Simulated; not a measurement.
TlI: several calculations on one system

Part 1: Relaxation

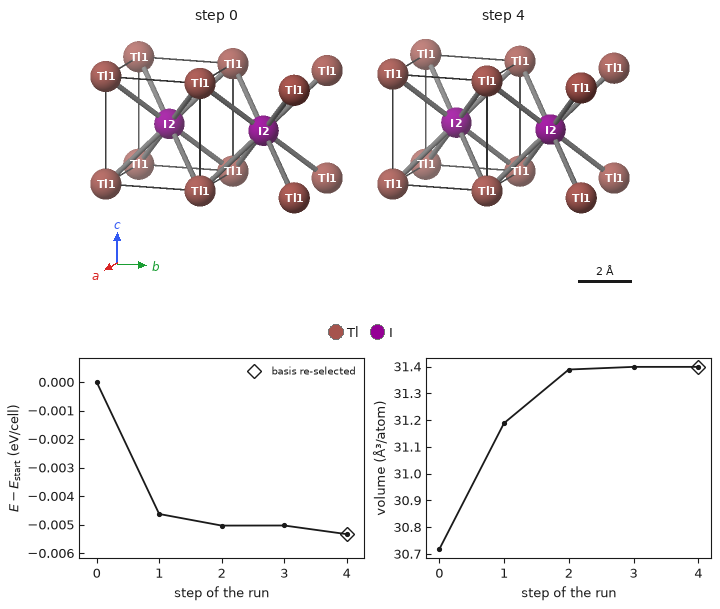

First and last geometry of a relaxation of a crystal of TlI (set up in P4/mmm), with the history of the run. Style: ball-and-stick. Shown: the cell of the calculation, repeated 1 × 2 × 1 with one cell outlined, slightly off an axis.

Case: biaxial strain in the a-b plane of -6.0 %; c and atoms relaxed.

Level of theory: DFT LDA, scalar-relativistic, plane waves, PAW. Set-up: plane-wave cutoff 420 eV; k-point mesh 8 × 8 × 8; occupations gaussian; smearing width 0.02 eV; no spin polarisation; cell relaxed at fixed a, b, gamma; force threshold 0.008 eV/Å; at most 40 steps.

What do the curves and the structures tell?

Answer. It converged. The atoms keep their places relative to the cell (all moves are under 0.005 Å). The volume changes by +2.2 %, with a = b unchanged at 3.820 Å, c 4.210 → 4.304 Å (+2.2 %). Some distances before and after: Tl1–I2 3.425 → 3.453 Å. The space group stays P4/mmm (No. 123). After 3 accepted moves (4 points after the start) the energy has fallen by 5.3 meV per cell of the calculation. All forces vanish by symmetry, so only the cell relaxes. Pressure: 3.11 GPa at the start and 2.21 GPa at the end. The SCF was repeated once at an unchanged geometry on a basis and grid sized afresh for the cell, which shifted the energy by 0.3 meV per cell of the calculation at most. Cost: 28 s on 1 thread of Arm Neoverse V1, on a shared host, peak memory 0.37 GiB.

Part 2: Relaxation

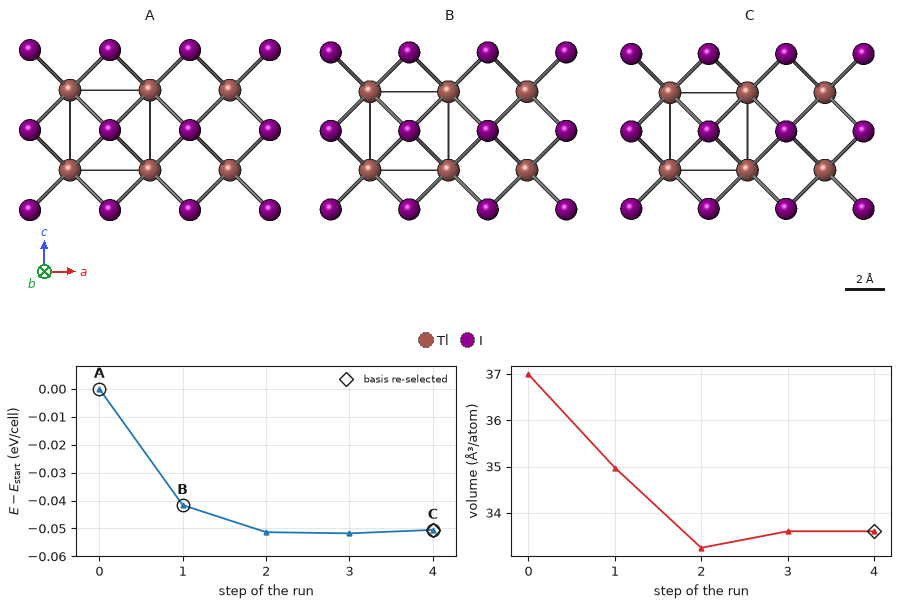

Frames of a relaxation of crystalline TlI (set up in Pm-3m), marked on the history of the run. Style: ball-and-stick. Shown: the cell of the calculation, repeated 2 × 1 × 1 with one cell outlined, along the b axis.

Level of theory: DFT LDA, scalar-relativistic, plane waves, PAW.

Input file:
```yaml
crystal:
  lattice:
    - [4.198, 0.0, 0.0]
    - [0.0, 4.198, 0.0]
    - [0.0, 0.0, 4.198]
  atoms:
    - { symbol: Tl, position: [0.0, 0.0, 0.0] }
    - { symbol: I, position: [0.5, 0.5, 0.5] }
basis:
  ecutwfc: 420
kpoints:
  mp_grid: { grid: [6, 6, 6] }
hamiltonian:
  xc: lda
scf:
  occupations: { method: gaussian, width: 0.02 }
output:
  forces: true
  stress: true
  eigenvalues: true
relax:
  adjacent_minimum: "off"
  f_tol: 0.005
  max_steps: 80
  cell: { stress_tol: 0.05 }
```

Launched with:
```bash
dft run input.yaml --threads 1 --pin off --max-ram 2560MiB --backend cpu --events-out ev --progress --plain --runs-dir out
```

What happens along the run?

No atom moves by more than 0.005 Å relative to the cell. Cell: a = b = c 4.198 → 4.066 Å (−3.2 %). Volume −9.2 %. Some distances before and after: Tl1–I2 3.636 → 3.521 Å. The energy falls by 50.5 meV per cell of the calculation in 3 accepted moves (4 points after the start). All forces vanish by symmetry, so only the cell relaxes. The pressure goes from −2.14 to −0.03 GPa. The SCF was repeated once at an unchanged geometry on a basis and grid sized afresh for the cell, which shifted the energy by 1.2 meV per cell of the calculation at most. Energy changes below include the shifts from bases selected anew. From step 0 to 1: volume −5.4 %, energy −41.6 meV per cell of the calculation. From step 1 to 4: volume −3.9 %, energy −8.9 meV per cell of the calculation.

| step | E − E(0), meV/atom | pressure, GPa | volume, Å³/atom | note |
| --- | --- | --- | --- | --- |
| 0 | 0.00 | -2.14 | 36.991 |  |
| 1 | -20.82 | -1.04 | 34.976 |  |
| 2 | -25.66 | 0.29 | 33.244 |  |
| 3 | -25.87 | -0.02 | 33.601 |  |
| 4 | -25.25 | -0.03 | 33.601 | same geometry, new basis |

Part 3: Series

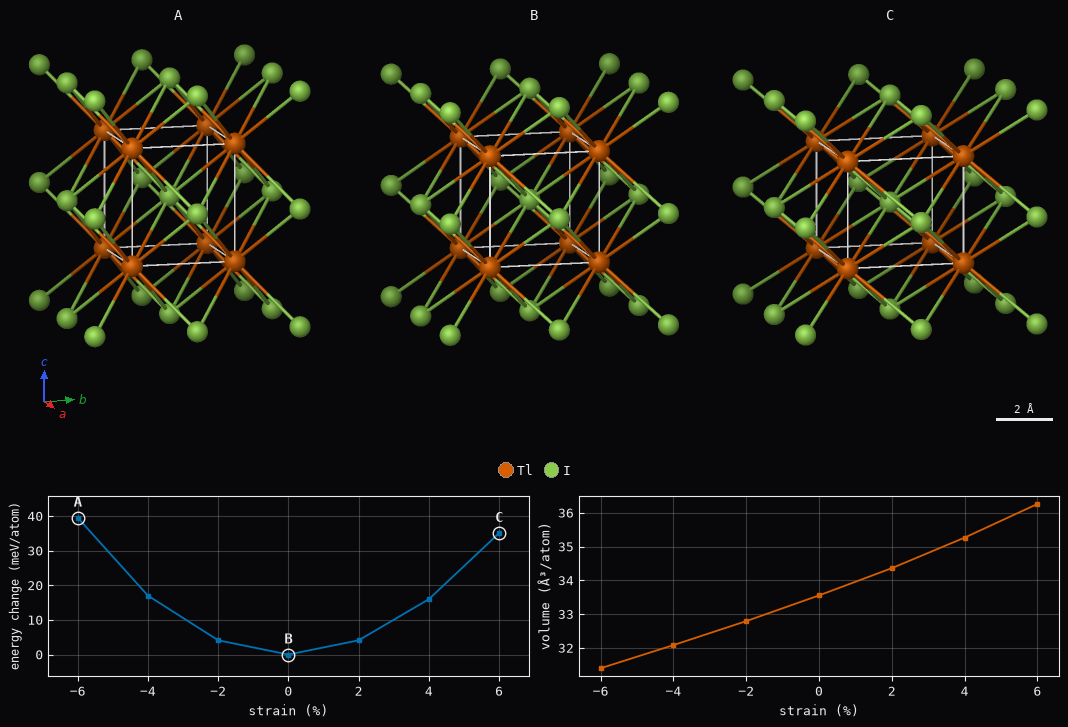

Members of a series of calculations on crystalline TlI (set up in Pm-3m), marked on the first curve. The picture is a ball-and-stick view of the cell of the calculation, seen slightly off an axis.

Computed with DFT LDA, scalar-relativistic, plane waves, PAW. Set-up: plane-wave cutoff 420 eV; k-point mesh 8 × 8 × 8; occupations gaussian; smearing width 0.02 eV; no spin polarisation.

Q: Describe the series.

A: Biaxial strain in the a–b plane, c and atoms relaxed. A (strain −6.0 %): energy change 39.6 meV/atom, volume 31.40 Å³ per atom. B (strain 0.0 %): energy change 0.0 meV/atom, volume 33.56 Å³ per atom. C (strain 6.0 %): energy change 35.1 meV/atom, volume 36.26 Å³ per atom. The rest compares A with C. The volume changes by +15.5 %, with a = b 3.820 → 4.308 Å (+12.8 %), c 4.304 → 3.909 Å (−9.2 %). Among the bonded contacts that change: I–Tl 3.453 → 3.619 Å.
